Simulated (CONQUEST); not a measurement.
## Single-point calculation of Ti3AlN

Ti3AlN (5 atoms in the cell), computed with Kohn-Sham DFT of a periodic cell, PBE with D2, PseudoDojo NC PBE, no spin polarisation (CONQUEST 1.3).

The structure derives from a Materials Project entry. It belongs to a series of runs on one base structure; here: atoms moved at random by about 0.05 A.

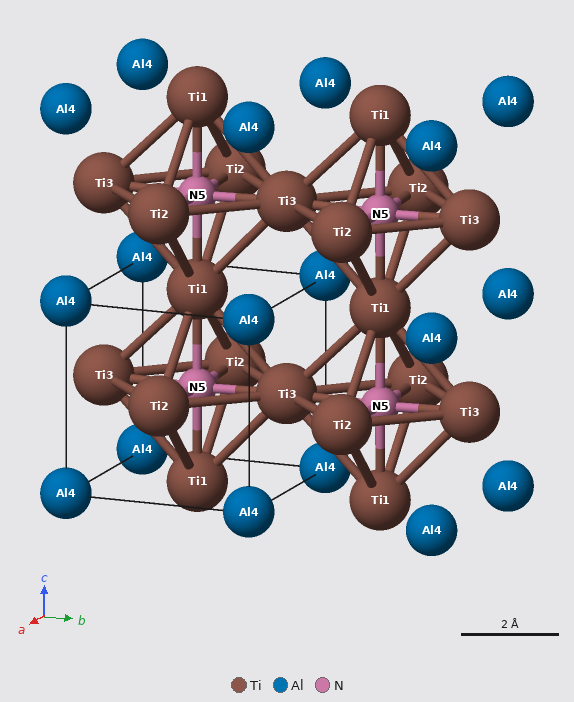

Fig. 1: The structure (ball-and-stick view of the cell of the calculation, repeated 1 × 2 × 2, seen slightly off an axis; atoms are numbered from 1 in the order of the input).

Input file:
```
IO.Title Ti3AlN
IO.Coordinates coords.dat
IO.FractionalAtomicCoords T
IO.Iprint 2
IO.Iprint_init 1
General.NumberOfSpecies 3
General.PseudopotentialType hamann
General.DistanceUnits A
General.DFT_D2 T
AtomMove.TypeOfRun static
AtomMove.FullStress T
Grid.GridCutoff 150
DM.SolutionMethod diagon
Diag.MPMesh T
Diag.GammaCentred T
Diag.MPMeshX 6
Diag.MPMeshY 6
Diag.MPMeshZ 6
Diag.kT 0.00183747
minE.SCTolerance 1e-6
SC.MaxIters 100
IO.AtomChargeOutput T
IO.DumpChargeDensity T
%block ChemicalSpeciesLabel
1 47.880 Ti
2 26.980 Al
3 14.010 N
%endblock
```

Run on 1 thread of AMD EPYC (Zen 5), 16 GiB of memory available, shared host.

Command:
```bash
Conquest
```

What the program printed:
```
Simulation cell dimensions:     4.1170 A  x     4.1170 A  x     4.1170 A

      Atomic coordinates (A )
         Atom         X         Y         Z  Species
            1    3.7480    3.8820    7.7604        1
            2    7.7423    3.9111    3.9523        1
            3    3.8668    7.7326    3.9296        1
            4    0.0396    7.7748    0.0625        2
            5    3.9173    3.9471    3.8330        3

WARNING: matrix size is a prime number      83

WARNING: prime: set block_size_c = block_size_r = 1

         Monkhorst-Pack mesh:   6 x   6 x   6 gamma-centred
        This calculation includes non-local pseudopotentials,
         with a maximum core radius of      8.23709393

    Job title: Ti3AlN
    Job to be run: static calculation

    Ground state search:
      Support functions represented with PAO basis
      1:1 PAO to SF mapping
      Non-spin-polarised electrons
      Solving for the K matrix using diagonalisation
      Using Fermi-Dirac smearing

    Integration grid size:     48 x   48 x   48

    Integration grid spacing:  0.086 A  x 0.086 A  x 0.086 A

    Number of species:  3
    --------------------------------------------------------
    |   #  mass (au)  Charge (e)  SF Rad (A )  NSF  Label  |
    --------------------------------------------------------
    |   1     47.880      12.000        4.460   19  Ti     |
    |   2     26.980       3.000        4.460   13  Al     |
    |   3     14.010       5.000        3.002   13  N      |
    --------------------------------------------------------
          SCF tolerance:                 0.00000100
          SCF iterations:               100

    The functional used will be GGA PBE96

           radial cut-off to be used is taken to be max PAO cut-off radius for this species:    8.226919

           greatest ang. mom. for making density from PAOs:  2

           radial cut-off to be used is taken to be max PAO cut-off radius for this species:    8.237094

           greatest ang. mom. for making density from PAOs:  2

           radial cut-off to be used is taken to be max PAO cut-off radius for this species:    5.483972

           greatest ang. mom. for making density from PAOs:  2
    Minimum blocs/proc is     1728. Maximum blocs/proc is     1728
    set_atom_dens: In set_atomic_density, electrons :      44.000000000000
 matrix_size & matrix_size_padH =           83          83

    Screened ion int: energy:    -145.282634536415 Ha

    new_SC_potl: Starting.  Tolerance:  0.10000E-05

    PulayMixSC: Starting Pulay mixing, A_up =  0.500 A_dn =  0.500
    PulayMixSC: Spin non-polarised calculation.
          Harris-Foulkes Energy            :      -191.047249485709756 Ha
          GroundState Energy (E-(1/2)TS)   :      -191.047880492284889 Ha
          Free Energy (E-TS)               :      -191.048511498860023 Ha
          DFT Total Energy                 :      -190.716451657050698 Ha
          Total number of electrons        :        44.000000000000121
    PulayMixSC: Pulay iteration     1 residual:              0.54710E-02
          Harris-Foulkes Energy            :      -191.028427834339340 Ha
          GroundState Energy (E-(1/2)TS)   :      -191.029069588769772 Ha
          Free Energy (E-TS)               :      -191.029711343200233 Ha
          DFT Total Energy                 :      -190.696283466328566 Ha
          Total number of electrons        :        44.000039846476483
    PulayMixSC: Pulay iteration     2 residual:              0.58895E-02
          Harris-Foulkes Energy            :      -190.953632938784779 Ha
          GroundState Energy (E-(1/2)TS)   :      -190.954311752905426 Ha
          Free Energy (E-TS)               :      -190.954990567026073 Ha
          DFT Total Energy                 :      -190.949680260463822 Ha
          Total number of electrons        :        44.000048330630946
    PulayMixSC: Pulay iteration     3 residual:              0.65630E-03
          Harris-Foulkes Energy            :      -190.958564569707676 Ha
          GroundState Energy (E-(1/2)TS)   :      -190.959174618212700 Ha
          Free Energy (E-TS)               :      -190.959784666717695 Ha
          DFT Total Energy                 :      -190.888653007092330 Ha
          Total number of electrons        :        44.000060712205027
    PulayMixSC: Pulay iteration     4 residual:              0.19941E-02
          Harris-Foulkes Energy            :      -190.953340546187178 Ha
          GroundState Energy (E-(1/2)TS)   :      -190.954029371450986 Ha
          Free Energy (E-TS)               :      -190.954718196714765 Ha
          DFT Total Energy                 :      -190.950167122950887 Ha
          Total number of electrons        :        44.000068657291344
    PulayMixSC: Pulay iteration     5 residual:              0.53390E-03
          Harris-Foulkes Energy            :      -190.953296600490120 Ha
          GroundState Energy (E-(1/2)TS)   :      -190.953976698967637 Ha
          Free Energy (E-TS)               :      -190.954656797445182 Ha
          DFT Total Energy                 :      -190.946572598947796 Ha
          Total number of electrons        :        44.000071736541052
    PulayMixSC: Pulay iteration     6 residual:              0.61110E-03
          Harris-Foulkes Energy            :      -190.952738695823911 Ha
          GroundState Energy (E-(1/2)TS)   :      -190.953430377491173 Ha
          Free Energy (E-TS)               :      -190.954122059158408 Ha
          DFT Total Energy                 :      -190.952641002315175 Ha
          Total number of electrons        :        44.000072739460592
    PulayMixSC: Pulay iteration     7 residual:              0.83784E-04
          Harris-Foulkes Energy            :      -190.952732686631663 Ha
          GroundState Energy (E-(1/2)TS)   :      -190.953421861231760 Ha
          Free Energy (E-TS)               :      -190.954111035831858 Ha
          DFT Total Energy                 :      -190.952726375790348 Ha
          Total number of electrons        :        44.000073175063619
    PulayMixSC: Pulay iteration     8 residual:              0.20567E-04
          Harris-Foulkes Energy            :      -190.952729968215294 Ha
          GroundState Energy (E-(1/2)TS)   :      -190.953420189857155 Ha
          Free Energy (E-TS)               :      -190.954110411499016 Ha
          DFT Total Energy                 :      -190.952729238920256 Ha
          Total number of electrons        :        44.000073066512307
    PulayMixSC: Pulay iteration     9 residual:              0.95655E-05
          Harris-Foulkes Energy            :      -190.952730654472759 Ha
          GroundState Energy (E-(1/2)TS)   :      -190.953420523962478 Ha
          Free Energy (E-TS)               :      -190.954110393452197 Ha
          DFT Total Energy                 :      -190.952729113416638 Ha
          Total number of electrons        :        44.000074628127329
    PulayMixSC: Pulay iteration    10 residual:              0.93724E-05
          Harris-Foulkes Energy            :      -190.952729888380077 Ha
          GroundState Energy (E-(1/2)TS)   :      -190.953419800492071 Ha
          Free Energy (E-TS)               :      -190.954109712604094 Ha
          DFT Total Energy                 :      -190.952729601814042 Ha
          Total number of electrons        :        44.000074696983539
    PulayMixSC: Pulay iteration    11 residual:              0.43266E-05
          Harris-Foulkes Energy            :      -190.952729891326157 Ha
          GroundState Energy (E-(1/2)TS)   :      -190.953419804751775 Ha
          Free Energy (E-TS)               :      -190.954109718177364 Ha
          DFT Total Energy                 :      -190.952729884265523 Ha
          Total number of electrons        :        44.000074472849455
    PulayMixSC: Pulay iteration    12 residual:              0.85041E-06
    PulayMixSC: Reached SCF tolerance of  0.85041E-06 after     12 iterations
      | Number of electrons      =        44.000074
      |* band energy as 2Tr[K.H] =       -49.598934678398074 Ha
      |  screened ion-ion energy =      -145.282634536414974 Ha
      |  Ha correction           =         0.538352857509841 Ha
      |  XC correction           =         3.443912178730125 Ha
      | GS Energy as E-(1/2)TS   =      -190.953419804751775 Ha
      | Free Energy as E-TS      =      -190.954109718177364 Ha
      |* Harris-Foulkes energy   =      -190.952729891326157 Ha
      |* DFT total energy        =      -190.952729884265523 Ha
      |  estimated accuracy      =        -0.000000007060635 Ha

    force: Forces on atoms (Ha/A )
    force:  Atom   X              Y              Z
    force:     1   0.0143266690  -0.0028342120  -0.0015003444
    force:     2   0.0165619925  -0.0093319534  -0.0027928685
    force:     3  -0.0106517358   0.0438118380   0.0018523772
    force:     4  -0.0074866212   0.0035229783  -0.0076288494
    force:     5  -0.0127166639  -0.0347400530   0.0102768605

    force: Maximum force :        0.04381184(Ha/A ) on atom         3 in y direction
    force: Force Residual:        0.02905839 Ha/A
    force: Total stress:         -3.94804954     0.06585266    -0.22334250 GPa
                             0.06585266    -4.02681733    -0.20833856
                            -0.22334250    -0.20833856    -3.44382517
    force: Average pressure:      3.80623068 GPa

    force: Finished force
    get_E_and_F: Change in energy during last step of electronic optimisation: -0.29461E-08

    BIBLIOGRAPHY: Please consider citing the following references in the conquest.bib file

    CONQUEST:         Bowler2002pt, Miyazaki2004, Nakata2020
    Basis:            Bowler2019
    DM:               Bowler:2006xr
    Pseudopotentials: Hamann2013, Bowler2019
    XC functional:    Perdew1996

    Warnings written to file Conquest_warnings; please check
```

File coords.dat:
```
    4.1170085870     0.0000000000     0.0000000000
    0.0000000000     4.1170085870     0.0000000000
    0.0000000000     0.0000000000     4.1170085870
5
  0.4817430000   0.4989730000   0.9974840000 1 T T T
  0.9951510000   0.5027150000   0.5080060000 1 T T T
  0.4970120000   0.9939110000   0.5050920000 1 T T T
  0.0050960000   0.9993290000   0.0080310000 2 T T T
  0.5035070000   0.5073400000   0.4926710000 3 T T T
```

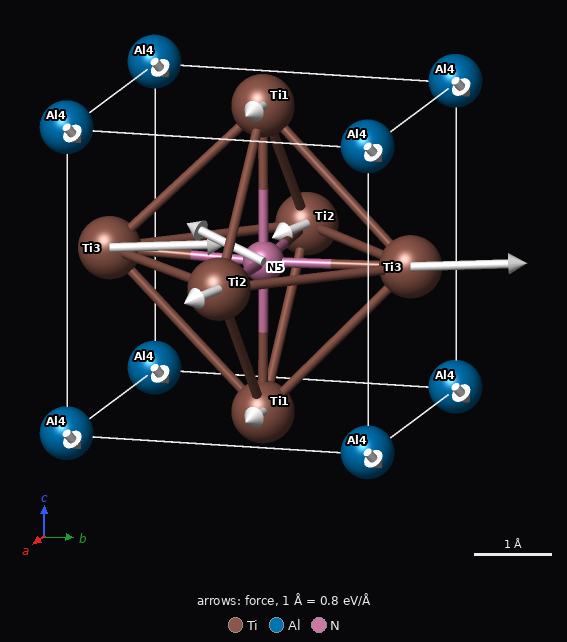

Fig. 2: Forces on the atoms as white arrows (ball-and-stick view of the cell of the calculation, seen slightly off an axis; atoms are numbered from 1 in the order of the input). The largest act on Ti3 (1.23 eV/Å); N5 (1.04 eV/Å); Ti2 (0.52 eV/Å); Ti1 (0.40 eV/Å). The geometry is not a stationary point of this energy.

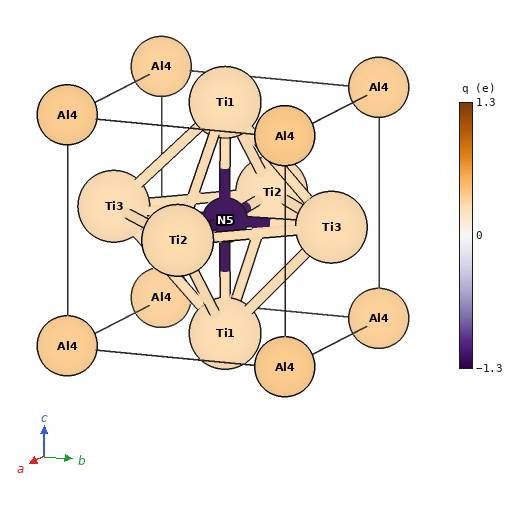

Fig. 3: Mulliken charges, as the colour of each atom (ball-and-stick view of the cell of the calculation, seen slightly off an axis; atoms are numbered from 1 in the order of the input). By element: Ti +0.29, Al +0.39 and N −1.27 e.

Results in brief:

```tsv
quantity	value
outcome	converged
space group (tolerance 0.01 Å)	P1 (1)
electrons treated	44
free energy	−5196.1260 eV
Fermi energy	−7.182 eV
gap on the k-point mesh	none (metallic)
pressure	3.81 GPa
largest force (length of the vector)	1.228 eV/Å
wall time	2.5 min
peak memory	1.6 GiB
```

Remarks:

Further notes kept with the run: readDiagInfo: matrix size is a prime number 83; readDiagInfo: prime: set block_size_c = block_size_r = 1. Points of doubt noted for this run: output prints bohr positions as angstrom.
